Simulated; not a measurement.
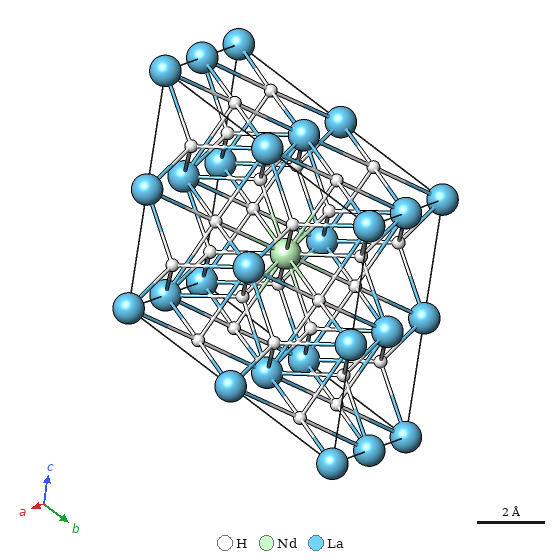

Ball-and-stick representation of a periodic structure, projected slightly off an axis. The supercell is outlined; an atom on or near a face, edge or corner is repeated at each equivalent position. The host is LaH$_{3}$, in a cell of 32 sites, and the cell is neutral.

**How does this supercell depart from the perfect host?**

Neodymium on a lanthanum site (a substitutional impurity). It is bonded to 14 H at about 2.4 to 2.8 Å.

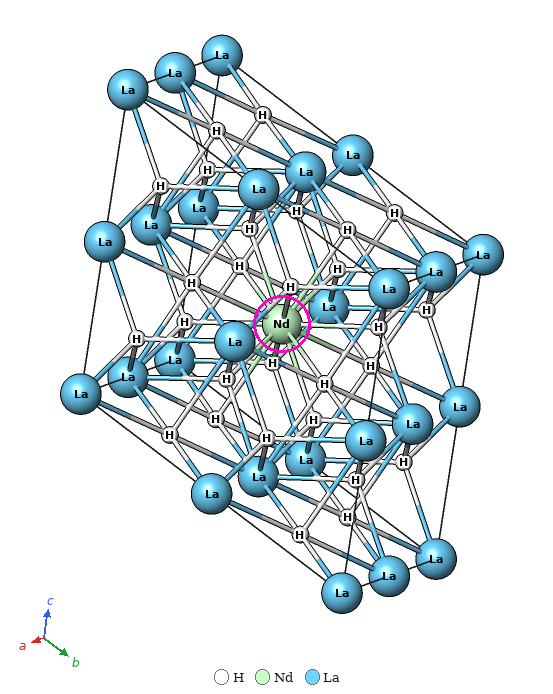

The same cell with a ring at the defect's site.

The atoms were relaxed in the host's cell with DFT PBE, scalar-relativistic, plane waves, PAW.

The PBE relaxation behind this (32 atoms in its input) took 2 min on 8 threads of Intel Xeon Platinum 8559C (Emerald Rapids), with a peak memory of 2.8 GiB. The machine was shared, so the time is rough. The program was a development build.
